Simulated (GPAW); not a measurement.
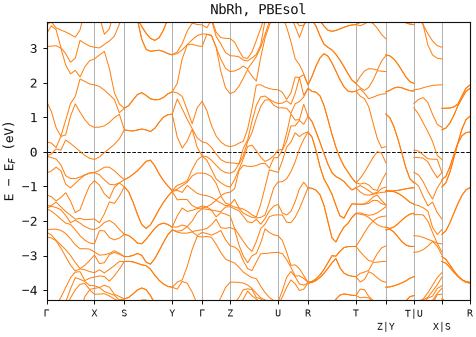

Describe the figure.

Band structure of NbRh, space group Pmma (No. 51), 4 atoms in the cell (a = 4.51 Å, b = 2.81 Å, c = 4.81 Å, α = 90.00°, β = 90.00°, γ = 90.00°). Level of theory: PBEsol, PAW data sets generated in the run's folder for this functional, no spin polarisation, no spin-orbit coupling, 4×6×4 k mesh, 600 eV cutoff, Fermi-Dirac smearing of 0.05 eV; code GPAW 26.7.0. Energies are counted from the Fermi level.

A metal: bands cross the Fermi level along this path. At Γ the nearest levels lie 0.12 eV below and 0.29 eV above the Fermi level.

The k mesh is coarse (spacing up to 0.37 Å⁻¹), so the values aren't converged. Bands are joined in order of energy, so crossings between the computed points show as kinks or gaps. In reduced coordinates of the cell that was run, X is (0, −0.5, 0), S is (−0.5, −0.5, 0), Y is (−0.5, 0, 0), Z is (0, 0, −0.5), U is (0, −0.5, −0.5), R is (−0.5, −0.5, −0.5) and T is (−0.5, 0, −0.5).

Time and hardware: the PBEsol band structure behind this (4 atoms in its input) needed 6.5 min of wall time on one thread of Intel Xeon at 2.5 GHz (Skylake/Cascade Lake). The host was shared, so the time is rough.
